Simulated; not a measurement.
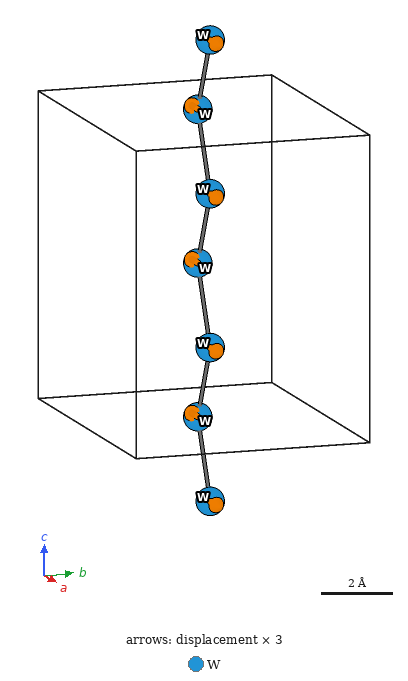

A relaxation of a wire of composition W. The starting structure is drawn; orange arrows show the displacements (the part carried along by the change of the cell is left out), 3 times their true length.

The picture is a ball-and-stick view of the 2 repeat of the cell, with the vacuum cut short, seen slightly off an axis.

Case: zigzag chain of atoms.

Theory: DFT PBE, scalar-relativistic, plane waves, PAW. Settings: plane-wave cutoff 420 eV; k-point mesh 1 × 1 × 15; occupations gaussian; smearing width 0.05 eV; collinear spin; cell relaxed at fixed a, b, alpha, beta, gamma; force threshold 0.01 eV/Å; at most 45 steps.

**Describe the change and its energy.**

The energy falls by 3.456 eV per cell of the calculation in 10 accepted moves (11 points after the start). The largest force component goes from 0.43 to 0.0091 eV/Å. The SCF was repeated once at an unchanged geometry on a basis and grid sized afresh for the cell, which shifted the energy by 1.4 meV per cell of the calculation at most. The largest moves relative to the layer's centre, 0.32 Å, are those of W atoms. Along the periodic axis the drawn cell goes c 8.933 → 5.950 Å (−33.4 %). Near-neighbour distances that change, for instance: W–W 4.466 → 2.975 Å, W–W 2.497 → 2.297 Å. Bond angles that change, for instance: W–W–W 126.9° → 80.7°. The program noted that the starting moments weren't kept. Cost: 82 s on 2 threads of Arm Neoverse V1, on a shared host, peak memory 0.62 GiB.

Limits of the set-up: the k-point mesh may be coarse for a cell with partly filled bands.
